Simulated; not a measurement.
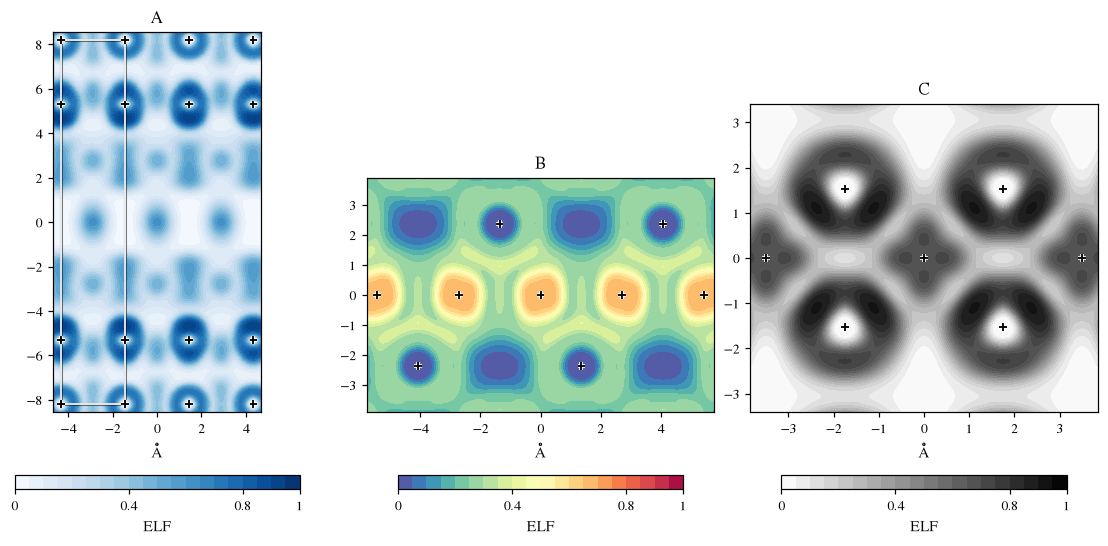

The ELF of 3 systems, each on a plane through atoms (crosses mark nuclei in the plane).

Computed with Kohn-Sham DFT of a periodic cell, HSE03, built-in PAW.

System 1: PtS, the (100) plane of the conventional cell. Space group P4₂/mmc; a structure from a database of computed crystals, not necessarily the ambient phase.

```cif
data_structure
_symmetry_space_group_name_H-M 'P 1'
_symmetry_Int_Tables_number 1
_cell_length_a 3.4945
_cell_length_b 3.4945
_cell_length_c 6.1163
_cell_angle_alpha 90.000
_cell_angle_beta 90.000
_cell_angle_gamma 90.000
_cell_volume 74.69
loop_
_atom_site_label
_atom_site_type_symbol
_atom_site_fract_x
_atom_site_fract_y
_atom_site_fract_z
_atom_site_occupancy
Pt1 Pt 0.00000 0.50000 0.00000 1
Pt2 Pt 0.50000 0.00000 0.50000 1
S1 S 0.00000 0.00000 0.25000 1
S2 S 0.00000 0.00000 0.75000 1
```

System 2: SnPt, the (110) plane of the conventional cell. Space group P6₃/mmc; computed pressure about 3 GPa in this cell.

```
CELL_PARAMETERS angstrom
4.10140 0.00000 0.00000
-2.05070 3.55192 0.00000
0.00000 0.00000 5.44050
ATOMIC_POSITIONS crystal
Pt 0.00000 0.00000 0.50000
Pt 0.00000 0.00000 0.00000
Sn 0.66667 0.33333 0.75000
Sn 0.33333 0.66667 0.25000
```

System 3: WN2, the (100) plane of the conventional cell. Space group R-3m; not relaxed (largest force 1.0 eV/Å); computed pressure about −25 GPa in this cell.

```
W N
1.0
     2.89000    0.00000    0.00000
    -1.44500    2.50281    0.00000
     0.00000    0.00000   16.40000
W N
3 6
Direct
  0.00000 0.00000 0.00000
  0.66667 0.33333 0.33333
  0.33333 0.66667 0.66667
  0.66667 0.33333 0.15633
  0.33333 0.66667 0.48967
  0.00000 0.00000 0.82300
  0.00000 0.00000 0.17700
  0.66667 0.33333 0.51033
  0.33333 0.66667 0.84367
```

Question: Match each panel to its system.

Answer: Panel A is system 3, WN2: the plane holds W and N. W–W (2.89 Å): the ELF is about 0.40 at the midpoint. Panel B is system 2, SnPt: the plane holds Pt and Sn. Pt–Pt (2.72 Å): the ELF is about 0.35 at the midpoint; no localised pair shows between them. Panel C is system 1, PtS: the plane holds Pt and S. Pt–S (2.32 Å): the ELF peaks at about 0.90 in the valence shell of S, 0.8 Å from its nucleus, and is about 0.45 at the midpoint.

Timing: 3 timed runs behind this (HSE03 band structure; inputs of 3 to 4 atoms) needed 53 s to 6.7 min of wall time each, on 2 threads of various AMD EPYC and Intel Xeon processors, plus one NVIDIA H100 GPU for one of the runs. Launch command of the longest: `dft run input.yaml --threads 2 --pin off --max-ram 5632MiB --backend cpu --events-out ev --progress --plain --runs-dir out`. The hosts were shared, so the times are rough. The program was a development build.
